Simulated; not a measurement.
Input

```
crystal:
  lattice:
    - [1.2610515868, 0.7280684731, 14.415]
    - [-1.2610515868, 0.7280684731, 14.415]
    - [0.0, -1.4561369462, 14.415]
  atoms:
    - { symbol: C, position: [0.01786, 0.01786, 0.01786] }
    - { symbol: C, position: [0.98214, 0.98214, 0.98214] }
    - { symbol: C, position: [0.17262, 0.17262, 0.17262] }
    - { symbol: C, position: [0.82738, 0.82738, 0.82738] }
    - { symbol: C, position: [0.20833, 0.20833, 0.20833] }
    - { symbol: C, position: [0.79167, 0.79167, 0.79167] }
    - { symbol: C, position: [0.26786, 0.26786, 0.26786] }
    - { symbol: C, position: [0.73214, 0.73214, 0.73214] }
    - { symbol: C, position: [0.30357, 0.30357, 0.30357] }
    - { symbol: C, position: [0.69643, 0.69643, 0.69643] }
    - { symbol: C, position: [0.41071, 0.41071, 0.41071] }
    - { symbol: C, position: [0.58929, 0.58929, 0.58929] }
    - { symbol: C, position: [0.44643, 0.44643, 0.44643] }
    - { symbol: C, position: [0.55357, 0.55357, 0.55357] }
basis:
  ecutwfc: 420
kpoints:
  mp_grid: { grid: [12, 12, 12] }
hamiltonian:
  xc: pbe
scf:
  occupations: { method: gaussian, width: 0.02 }
output:
  forces: true
  stress: true
  eigenvalues: true
  write_density: true
  write_potential: true
  elf: true
  volumetric_format: npy
relax:
  adjacent_minimum: "off"
  f_tol: 0.005
  max_steps: 80
  cell: { stress_tol: 0.05 }
```

Run with:

```sh
dft run input.yaml --threads 4 --pin off --max-ram 9216MiB --backend cpu --events-out ev --progress --plain --runs-dir out
```

Below, planes, directions and counts refer to the conventional cell (a = 2.52 Å, b = 2.52 Å, c = 43.47 Å, α = 90.00°, β = 90.00°, γ = 120.00°).

The fields are those of the run's last geometry, not of the input's.

Space group R-3m.

These are results of DFT PBE, scalar-relativistic, plane waves, PAW, not measurements.

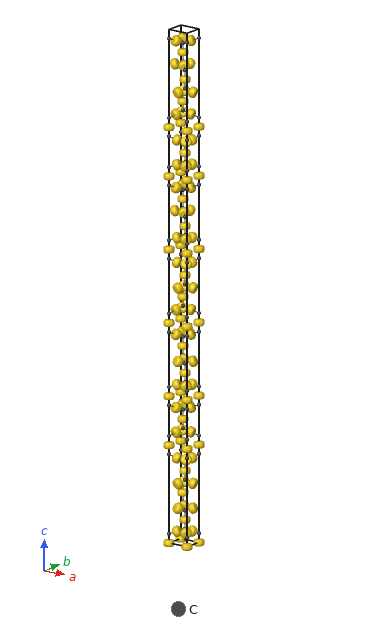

C. Isosurface of the ELF at 0.75 (yellow), seen slightly off an axis. Only the valence region is drawn (cores and ρ < 0.01 e/Å³ removed). Sticks mark near contacts.

**Describe the localisation domains.**

The surface consists of 84 regions between bonded C–C atoms (shared pairs), counted in one cell of 42 atoms. Any copies at cell faces, edges or corners count once. Profiles from the grid: C–C (1.54 Å): the ELF peaks at about 0.95 between the atoms (localised, covalent bonding).

Timing: a run of the PBE cell relaxation behind this (14 atoms in its input) needed 3 min on 4 threads of Intel Xeon at 2.5 GHz (Skylake/Cascade Lake), with a peak memory of 0.8 GiB. The host was shared, so the time is rough. The program was a development build.
